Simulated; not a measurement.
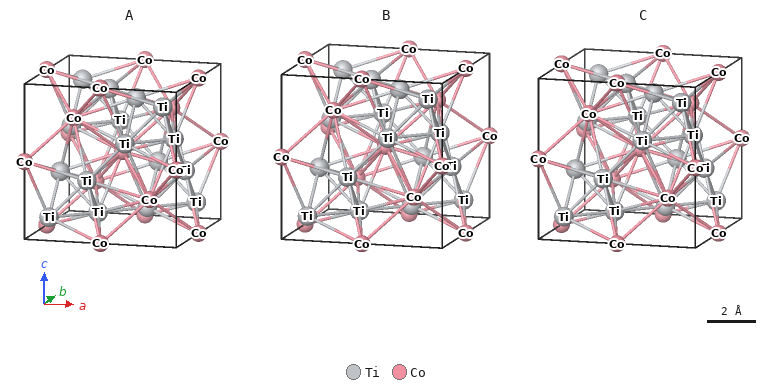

3 geometries from one relaxation of a crystal of Ti₂Co (set up in Fd-3m), in shuffled order. The picture is a ball-and-stick view of the conventional cell (4 times the calculation's cell), seen slightly off an axis. Lengths and directions refer to the drawn axes.

Case: relaxed functional: r2SCAN.

Computed with an electronic-structure code, DFT r2SCAN, scalar-relativistic, plane waves, PAW. Set-up: plane-wave cutoff 500 eV; k-point mesh 10 × 10 × 10; occupations gaussian; smearing width 0.1 eV; collinear spin; cell and atoms relaxed; force threshold 0.01 eV/Å; at most 60 steps.

Question: Order the frames from highest to lowest energy.

Answer: A, C, B. They are steps 0, 1, 4, at +0.956 eV per cell of the calculation, +0.164 eV per cell of the calculation relative to the last. The atoms keep their places relative to the cell (all moves are under 0.005 Å). The volume changes by +18.9 %, with a = b = c 6.730 → 7.129 Å (+5.9 %). Among the contacts that change: Co–Co 2.914 → 3.087 Å, Co–Ti 2.790 → 2.955 Å, Ti–Ti 2.379 → 2.520 Å. The space group stays Fd-3m (No. 227). After 3 accepted moves (4 points after the start) the energy has fallen by 0.956 eV per cell of the calculation. All forces vanish by symmetry, so only the cell relaxes. Pressure: 23.96 GPa at the start and 0.03 GPa at the end. At 1 point the geometry stayed and the basis and grid were re-selected for the new cell (energy shift of 14.1 meV per cell of the calculation at most each time).

Time and hardware: the r2SCAN cell relaxation behind this (6 atoms in its input) took 6.3 min (wall time) on one thread of Intel Xeon at 2.7 GHz, with a peak memory of 1 GiB. The command was `dft run input.yaml --threads 1 --pin off --max-ram 2560MiB --backend cpu --events-out ev --progress --plain --runs-dir out`. The host was shared with other jobs. The program was a development build.
